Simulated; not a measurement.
## RbBr: a changed input and its effect

System: RbBr (2 atoms in the cell).
Method of the first run: DFT, HSE06 with spin-orbit coupling, plane waves, PAW.

The structure derives from an entry of the Crystallography Open Database. The geometry comes from this level: r2SCAN. Text and figures count atoms from 1; the logs count them from 0 in places.

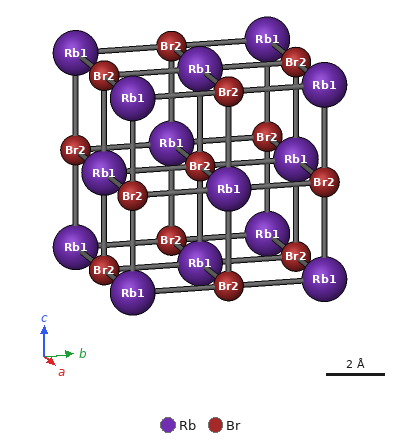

Fig. 1: The structure (ball-and-stick view of the cell 4 times as large as that of the calculation, set on its symmetry axes, seen slightly off an axis; atoms are numbered from 1 in the order of the input). Near neighbours in the crystal (not all of them lie inside the picture): Rb has 6 Br at 3.46 Å; Br has 6 Rb at 3.46 Å.

**Input, the first run**
```yaml
crystal:
  lattice:
    - [0.0, 3.4608318259, 3.4608318259]
    - [3.4608318259, 0.0, 3.4608318259]
    - [3.4608318259, 3.4608318259, 0.0]
  atoms:
    - { symbol: Rb, position: [0.0, 0.0, 0.0] }
    - { symbol: Br, position: [0.5, 0.5, 0.5] }
kpoints:
  mp_grid: { grid: [4, 4, 4] }
  band_path:
    path:
      - [0.0, 0.0, 0.0]
      - [0.5, 0.0, 0.5]
      - [0.625, 0.25, 0.625]
      - [0.375, 0.375, 0.75]
      - [0.5, 0.5, 0.5]
      - [0.5, 0.25, 0.75]
    npoints: 1
hamiltonian:
  xc: hse06
scf:
  occupations: { method: fixed }
  n_extra_bands: 8
magnetization:
  noncollinear: true
  spin_orbit: true
output:
  eigenvalues: true
```

Command:
```bash
dft run input.yaml --threads 2 --pin off --max-ram 2211MiB --backend cpu --events-out ev --progress --plain --runs-dir out
```

Hardware: 2 threads of an Arm (aarch64) CPU, shared host.

**Output, shortened to warnings, some set-up lines, iterations and results (the first run)**
```
Basis set: ecut = 420 eV, 1639 PW (Γ)
Symmetry: 48 space group operations + 48 with time reversal
k-points: 8 of 64
Initial density: superposition of atomic densities (chi_scale 0.1, normalization cell, long waves kept (reshape's long-wave potential 0.00 eV rms))
[...]
SCF iter   1: F=—  HF=-6055.424618 eV  |F-HF|=—  |Δ(HF+E_count)|=         —  Δρ=2.76e-2  dr2=1.24e0  dr2_m=0.00e0 (ungated)  ethr=1.00e-1  |M|=0.00e0 ∫|m|=0.00e0 μB  …
SCF iter   2: F=—  HF=-6055.000802 eV  |F-HF|=—  |Δ(HF+E_count)|=   4.24e-1  Δρ=1.24e-2  dr2=2.51e-1  dr2_m=0.00e0 (ungated)  ethr=7.78e-3  |M|=0.00e0 ∫|m|=0.00e0 μB  …
SCF iter   3: F=—  HF=-6054.923885 eV  |F-HF|=—  |Δ(HF+E_count)|=   7.69e-2  Δρ=3.97e-3  dr2=1.45e-2  dr2_m=0.00e0 (ungated)  ethr=9.07e-5  |M|=0.00e0 ∫|m|=0.00e0 μB  …
SCF iter   4: F=—  HF=-6054.930174 eV  |F-HF|=—  |Δ(HF+E_count)|=   6.29e-3  Δρ=1.31e-3  dr2=1.78e-3  dr2_m=0.00e0 (ungated)  ethr=9.07e-5  |M|=0.00e0 ∫|m|=0.00e0 μB  …
SCF iter   5: F=-6054.932082 eV  HF=-6054.932053 eV  |F-HF|=2.93e-5  |Δ(HF+E_count)|=   1.88e-3  Δρ=2.33e-4  dr2=3.47e-5  dr2_m=0.00e0 (ungated)  ethr=1.11e-5  |M|=0.00e0 …
[... 6 lines ...]
SCF iter   6: F=-6057.016383 eV  HF=-6057.016384 eV  |F-HF|=8.89e-7  |Δ(HF+E_count)|=   2.39e-5  Δρ=2.83e-5  dr2=1.33e-6  dr2_m=0.00e0 (ungated)  ethr=3.85e-9  |M|=0.00e0 …
SCF 2 stopped early in 6 iterations: F = -6057.016383 eV  dr2 = 1.33e-6
SCF iter   1: F=—  HF=-6057.016627 eV  |F-HF|=—  |Δ(HF+E_count)|=         —  Δρ=3.01e-5  dr2=3.78e-7  dr2_m=0.00e0 (ungated)  ethr=2.91e-7  |M|=0.00e0 ∫|m|=0.00e0 μB  …
SCF iter   2: F=-6057.016627 eV  HF=-6057.016627 eV  |F-HF|=6.20e-9  |Δ(HF+E_count)|=   9.55e-8  Δρ=1.05e-5  dr2=3.06e-8  dr2_m=0.00e0 (ungated)  ethr=1.61e-10  |M|=0.00e0 …
SCF 3 converged in 2 iterations: F = -6057.016627 eV  dr2 = 3.06e-8
hybrid outer 2: dexx = +1.200e-7 eV, tail = 6.63e-8 eV, Δε = 1.72e-3 eV (about 1.42e-4 eV left of the loop's levels)
NSCF: frozen V_eff on 6 k-points
hybrid SCF converged: 2 outer / 8 inner (+5 warm-up), last move |dexx| = 1.20e-7 eV, tail = 6.63e-8 eV
Magnetization: |M| = 0.0000 μB,  M = (+0.0000, +0.0000, +0.0000) μB
Absolute magnetization: 0.0000 μB (∫|m|)
  site 0: m = (+0.0000, +0.0000, +0.0000) μB, |m| = 0.0000 μB  (R = 1.43 Å)
  site 1: m = (+0.0000, +0.0000, +0.0000) μB, |m| = 0.0000 μB  (R = 1.43 Å)
Free energy (F): -6057.016627 eV
Frozen-core exchange: fock
Harris-Foulkes:  -6057.016627 eV  (|F-HF|=6.20e-9)
Internal energy: -6057.016627 eV  (E = F + TS)
E sigma→0 (E₀):  -6057.016627 eV
Fermi energy:    0.336443 eV
--- Per-component energies (eV) ---
  E_band       = -133.056107
  E_kinetic    = 326.960611
  E_local      = -809.874500  (includes V_loc(G=0)·N_el)
  E_nonlocal   = 242.443570
  E_hartree    = 210.430182
  E_xc         = -314.062041
  E_vxc        = -193.594265  (∫ρ·V_xc dr)
  E_exx        = -33.294588  (= α·E_x^exact, valence–valence)
  E_paw        = -4916.084357  (= ΣΔE_a)
  E_vpaw       = -53.261983  (= ΣTr[D̂ρ^β])
  E_aug_tail   = -0.000001  (compensation charges beyond the density's cutoff)
  E_ewald      = -762.808892
  E_core_change = -0.726612  (= ΣΔE_core)
  E_smearing   = -0.000000  (= −TS)
  E_closure    = -0.000000  (closes the sum)
  Σ components = -6057.016627   (vs F -6057.016627, Δ=0.00e0)
```

The input of the second run differs as follows (lines with − go, lines with + come):
```diff
-  mp_grid: { grid: [4, 4, 4] }
+  mp_grid: { grid: [6, 6, 6] }
-  xc: hse06
+  xc: pbe
+  forces: true
+  stress: true
```

Predict how the results change.

The total energies belong to different methods, so their difference says nothing on which is more stable or more accurate. The gap on the mesh goes from 5.27 to 4.13 eV. The functional changes from HSE06 to PBE. The SCF takes 7 iterations against 13. The irreducible k-points go from 8 to 16.

**Output, shortened to warnings, some set-up lines, iterations and results (the second run)**
```
Basis set: ecut = 420 eV, 1639 PW (Γ), exchange–correlation on 72×72×72 points (8 copies of the dense FFT grid, shifted against one another)
Symmetry: 48 space group operations + 48 with time reversal
k-points: 16 of 216
Initial density: superposition of atomic densities (chi_scale 0.1, normalization cell, long waves kept (reshape's long-wave potential 0.00 eV rms))
[...]
SCF iter   1: F=—  HF=-6055.447786 eV  |F-HF|=—  |Δ(HF+E_count)|=         —  Δρ=2.82e-2  dr2=1.28e0  dr2_m=0.00e0 (ungated)  ethr=3.10e-3  |M|=0.00e0 ∫|m|=0.00e0 μB  …
SCF iter   2: F=—  HF=-6055.005220 eV  |F-HF|=—  |Δ(HF+E_count)|=   4.43e-1  Δρ=1.17e-2  dr2=2.32e-1  dr2_m=0.00e0 (ungated)  ethr=3.10e-3  |M|=0.00e0 ∫|m|=0.00e0 μB  …
SCF iter   3: F=—  HF=-6054.928155 eV  |F-HF|=—  |Δ(HF+E_count)|=   7.71e-2  Δρ=3.66e-3  dr2=1.51e-2  dr2_m=0.00e0 (ungated)  ethr=1.45e-3  |M|=0.00e0 ∫|m|=0.00e0 μB  …
SCF iter   4: F=—  HF=-6054.935157 eV  |F-HF|=—  |Δ(HF+E_count)|=   7.00e-3  Δρ=1.19e-3  dr2=1.28e-3  dr2_m=0.00e0 (ungated)  ethr=9.46e-5  |M|=0.00e0 ∫|m|=0.00e0 μB  …
SCF iter   5: F=—  HF=-6054.936324 eV  |F-HF|=—  |Δ(HF+E_count)|=   1.17e-3  Δρ=1.11e-4  dr2=1.07e-5  dr2_m=0.00e0 (ungated)  ethr=8.00e-6  |M|=0.00e0 ∫|m|=0.00e0 μB  …
SCF iter   6: F=—  HF=-6054.936381 eV  |F-HF|=—  |Δ(HF+E_count)|=   5.71e-5  Δρ=1.46e-5  dr2=1.48e-7  dr2_m=0.00e0 (ungated)  ethr=6.66e-8  |M|=0.00e0 ∫|m|=0.00e0 μB  …
SCF iter   7: F=-6054.936381 eV  HF=-6054.936381 eV  |F-HF|=4.04e-10  |Δ(HF+E_count)|=   1.51e-7  Δρ=1.36e-6  dr2=2.25e-9  dr2_m=0.00e0 (ungated)  ethr=6.25e-10  |M|=0.00e0 …
SCF 1 converged in 7 iterations: F = -6054.936381 eV  dr2 = 2.25e-9
NSCF: frozen V_eff on 6 k-points
SCF converged after 7 iterations
Magnetization: |M| = 0.0000 μB,  M = (+0.0000, +0.0000, +0.0000) μB
Absolute magnetization: 0.0000 μB (∫|m|)
  site 0: m = (+0.0000, +0.0000, +0.0000) μB, |m| = 0.0000 μB  (R = 1.43 Å)
  site 1: m = (+0.0000, +0.0000, +0.0000) μB, |m| = 0.0000 μB  (R = 1.43 Å)
Free energy (F): -6054.936381 eV
Harris-Foulkes:  -6054.936381 eV  (|F-HF|=4.04e-10)
Internal energy: -6054.936381 eV  (E = F + TS)
E sigma→0 (E₀):  -6054.936381 eV
Fermi energy:    1.184115 eV
--- Per-component energies (eV) ---
  E_band       = -110.655089
  E_kinetic    = 327.090029
  E_local      = -811.324356  (includes V_loc(G=0)·N_el)
  E_nonlocal   = 243.420738
  E_hartree    = 210.302671
  E_xc         = -396.155325
  E_vxc        = -241.842453  (∫ρ·V_xc dr)
  E_paw        = -4865.461244  (= ΣΔE_a)
  E_vpaw       = -48.604745  (= ΣTr[D̂ρ^β])
  E_aug_tail   = -0.000001  (compensation charges beyond the density's cutoff)
  E_ewald      = -762.808892
  E_smearing   = -0.000000  (= −TS)
  E_closure    = -0.000000  (closes the sum)
  Σ components = -6054.936381   (vs F -6054.936381, Δ=0.00e0)
--- Forces (eV/Å), atoms counted from 1 ---
  atom   1  Rb     0.00000000    -0.00000000     0.00000000
  atom   2  Br     0.00000000    -0.00000000     0.00000000
  max |Σ_I F_I| component: 9.07e-30 eV/Å
--- Stress (GPa, compression-positive) ---
        0.544058       0.000000       0.000000
       -0.000000       0.544058      -0.000000
       -0.000000      -0.000000       0.544058
  P = ⅓ Tr σ = 0.5441 GPa (5.441 kbar)
```

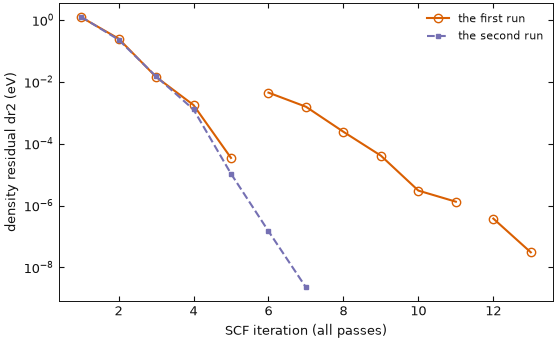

Fig. 2: Convergence of the two runs: density residual dr2 against the SCF iteration. A break in a curve parts two SCF passes. The first run takes 13 iterations in all, and the second run takes 7.

**The two runs side by side**

| quantity | the first run | the second run |
| --- | --- | --- |
| outcome | converged | converged |
| free energy per atom (eV) | −3028.5083 | −3027.4682 |
| gap on the mesh (eV) | 5.27 | 4.13 |
| net moment of the cell (μB) | 0.00 | 0.00 |
| absolute moment of the cell (μB) | 0.00 | 0.00 |
| SCF iterations | 13 | 7 |
| irreducible k-points | 8 | 16 |
| plane waves at Γ | 1639 | 1639 |
| pressure (GPa) | – | 0.54 |
| largest force (eV/Å) | – | 0.000 |
| wall time (shared host) | 75 s | 4 s |
